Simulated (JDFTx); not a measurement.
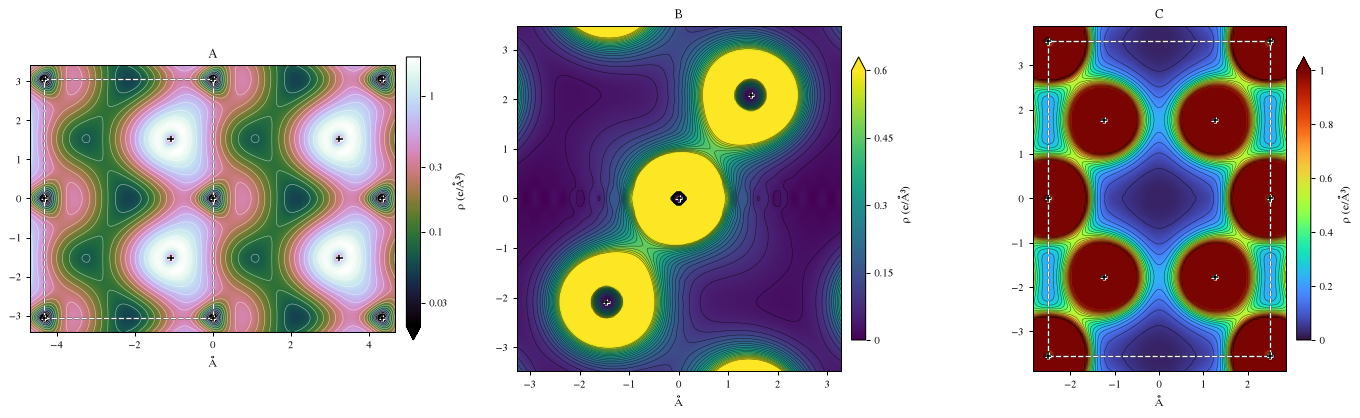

The valence charge density (pseudo) of 3 systems, each on a plane through atoms (crosses mark nuclei in the plane).

The calculation used Kohn-Sham DFT of a periodic cell, PBE, PseudoDojo-SR-PBE-0.5-standard (JDFTx).

System 1: HfO2, the (101) plane of the conventional cell. Space group Fm-3m; computed pressure about 11 GPa in this cell.

System 2: SiC, the (110) plane of the conventional cell. Space group F-43m; computed pressure about 8 GPa in this cell.

```
Si C
1.0
     4.32875    0.00000    0.00000
     0.00000    0.00000   -4.32875
     0.00000    4.32875    0.00000
Si C
4 4
Cartesian
  2.1644 0.0000 -2.1644
  0.0000 2.1644 -2.1644
  0.0000 0.0000 0.0000
  2.1644 2.1644 0.0000
  3.2466 1.0822 -3.2466
  1.0822 3.2466 -3.2466
  1.0822 1.0822 -1.0822
  3.2466 3.2466 -1.0822
```

System 3: SnS2, the (110) plane of the conventional cell. Space group P-3m1; not relaxed (largest force 0.5 eV/Å); computed pressure about 7 GPa in this cell.

```xyz
3
Lattice="3.6146 0.0000 0.0000 -1.8073 3.1303 0.0000 0.0000 0.0000 5.8286" Properties=species:S:1:pos:R:3 pbc="T T T"
Sn    0.0000    0.0000    0.0000
S     1.8073    1.0434    4.3715
S     0.0000    2.0869    1.4572
```

Which map belongs to which system?

Panel A is system 2, SiC: the plane holds Si and C. Si–C (1.87 Å): ρ is about 0.9 e/Å³ halfway. Panel B is system 3, SnS2: the plane holds Sn and S. Sn–S (2.55 Å): ρ at the midpoint is about 0.46 e/Å³. Panel C is system 1, HfO2: the plane holds Hf and O. Hf–O (2.17 Å): ρ at the midpoint is about 0.54 e/Å³.

Run times: 3 timed runs behind this (PBE equation of state; inputs of 2 to 3 atoms) needed 53 s to 2.2 min of wall time each, on one thread of various Arm Neoverse processors. Launch command of the longest: `jdftx -c 1 -i SnS2.in -o SnS2.out`. The hosts were shared, so the times are rough.
